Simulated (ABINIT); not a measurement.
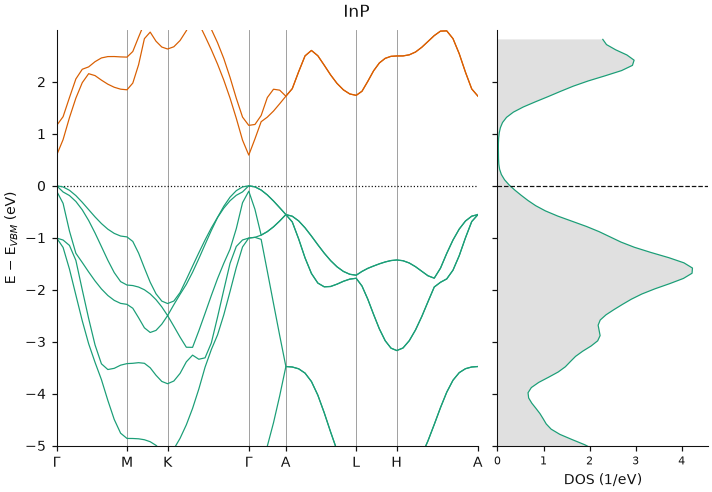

Band structure and density of states. Energies are counted from the top of the valence band. The path runs straight from each named point to the next. The DOS curve is built from the levels of the k mesh with Gaussians 0.55 eV wide, which also blur the band edges; ripples of that width can come from the mesh.

**What lattice type does the k path imply?**

A hexagonal (primitive) lattice: the path Γ–M–K–Γ–A–L–H–A runs through the special points of its Brillouin zone.

The material is wurtzite InP, space group P6_3mc, 4 atoms in the cell; a = 4.168 Å, c = 6.840 Å (hexagonal axes).

Level of theory: PW91, JTH PAW PBE v2.0, no spin polarisation, no spin-orbit coupling, 7×7×4 k mesh, 599 eV cutoff; code ABINIT 10.8.3 (patched build).

**What does the band structure say about the gap?**

A semiconductor. The gap along this path is 0.59 eV and direct: both edges lie at Γ.

**How many bands meet at the valence-band top?**

Two bands meet at the valence-band top at Γ: it is doubly degenerate (spin aside). The next level lies only 0.10 eV lower.

**What are the direct gaps at H, M and A?**

The direct gaps are 3.93 eV at H, 2.83 eV at M and 2.28 eV at A.

**Where is the tallest peak of the filled states in the window?**

Within the window shown, the tallest peak of the filled states lies 1.6 eV under the valence-band top, at about 4.2 states per eV and cell.

The PAW data sets were made with another functional. Spin-orbit coupling is left out, which matters for In. LDA, GGA and most meta-GGA functionals understate gaps. The usual form of InP is zincblende.

Timing: the PW91 band structure behind this (4 atoms in its input) took 3.4 min on one thread of Arm Neoverse V1. The command was `abinit run.abi > log 2>&1`. The host was shared, so the time is rough.
